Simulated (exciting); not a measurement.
```yaml
crystal:
  lattice:
    - [-2.00586, 4.00539, 2.03100]
    - [2.02971, 0.01106, 2.03272]
    - [2.04222, 0.02530, -2.04523]
  atoms:
    - { symbol: W, position: [0.00000, 0.99861, 0.00000] }
    - { symbol: W, position: [0.50000, 0.49861, 0.00000] }
```

Space group P-1.

Method: Kohn-Sham DFT of a periodic cell, PBEsol, all-electron LAPW+lo, shipped species files (exciting sodium).

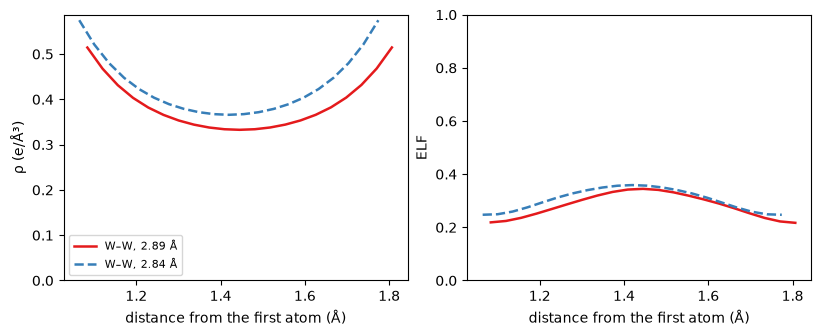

W. Total electron density and ELF along straight lines between neighbouring atoms. The curves leave out the atomic cores.

### Compare the contacts.

W–W (2.89 Å): the density is about 0.33 e/Å³ at the midpoint; the ELF is about 0.35 at the midpoint.
W–W (2.84 Å): ρ at the midpoint is about 0.37 e/Å³; the ELF is about 0.35 at the midpoint.

The PBEsol single point behind this took 6.8 min on one thread of AMD EPYC 7R13 (Zen 3). The command was `OMP_NUM_THREADS=1 exciting_smp`. The host was shared with other jobs, which can slow a run.
